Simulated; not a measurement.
System: Bi₄Te₃, space group R-3m (No. 166).

The given structure:
```xyz
7
Lattice="-4.4381 0.0000 0.0000 -2.2190 -3.8435 0.0000 2.2190 1.2812 13.8358" Properties=species:S:1:pos:R:3 pbc="T T T"
Bi   -3.0021   -1.7333   10.9266
Bi   -0.7831   -0.4521    6.9797
Bi   -0.7831   -0.4521    1.2041
Bi   -5.2212   -3.0145    2.8664
Te    1.4359    0.8290    8.9532
Te   -0.7831   -0.4521   12.6321
Te   -3.0021   -1.7333    5.2742
```

Calculation: rigid opening of a crystal across a plane by lengthening cell vector c along the normal, one cut a cell, unrelaxed, by plane-wave density functional theory with PAW datasets, free energies less that of the undisturbed cell; scalar-relativistic. Level: PBEsol, no spin polarisation.

```
          setting                          value
      wave cutoff                         420 eV
           k mesh                          9×9×3
      occupations                       Gaussian
   smearing width                        0.03 eV
          k shift         (0, 0, 0) (mesh steps)
            start                        relaxed
height of the cut  0 (fraction of cell vector c)
```

Describe the result: the separation energy and traction against opening. The opening takes the values 0.0, 0.5, 1.0, 2.0, 3.0, 6.0 Å.

The energy levels off at about 339 mJ/m², the work of separating the two rigid halves, or 170 mJ/m² for each new face on average. The separation energy rises from 0.0 mJ/m² at opening 0.0 Å to 339.2 mJ/m² at 6.0 Å. The traction goes from 0.00 GPa at opening 0.0 Å to 0.00 GPa at 6.0 Å, not monotonically, with a high of 2.14 GPa at 0.5 Å. The greatest sampled traction is 2.14 GPa.

```tsv
opening (Å)	separation energy (mJ/m²)	traction (GPa)
0.0	0.0	0.00
0.5	70.9	2.14
1.0	175.5	1.88
2.0	297.6	0.64
3.0	330.4	0.13
6.0	339.2	0.00
```

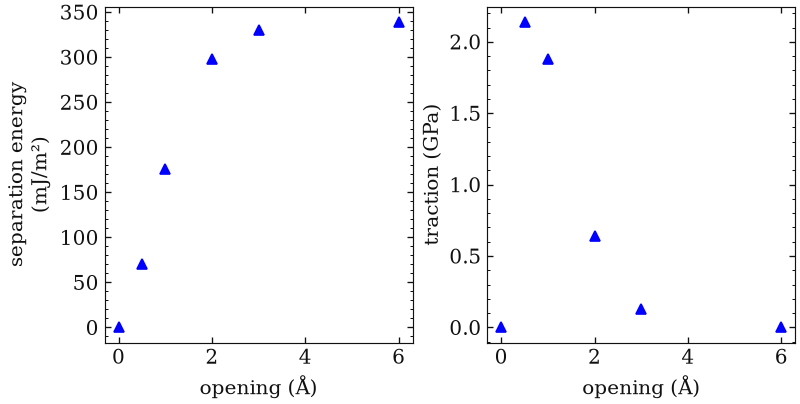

Caveats: odd k mesh can miss points on the zone edge.

Cost: 6 of the runs behind this (PBEsol single point; inputs of 7 atoms) took 20 to 52 s of wall time each (median 39 s), on 2 threads of Intel Xeon 6975P-C (Granite Rapids). Launch command: `dft run input.yaml --threads 2 --pin off --max-ram 5120MiB --backend cpu --events-out ev --progress --plain --runs-dir out`. The hosts were shared with other jobs. The program was a development build.
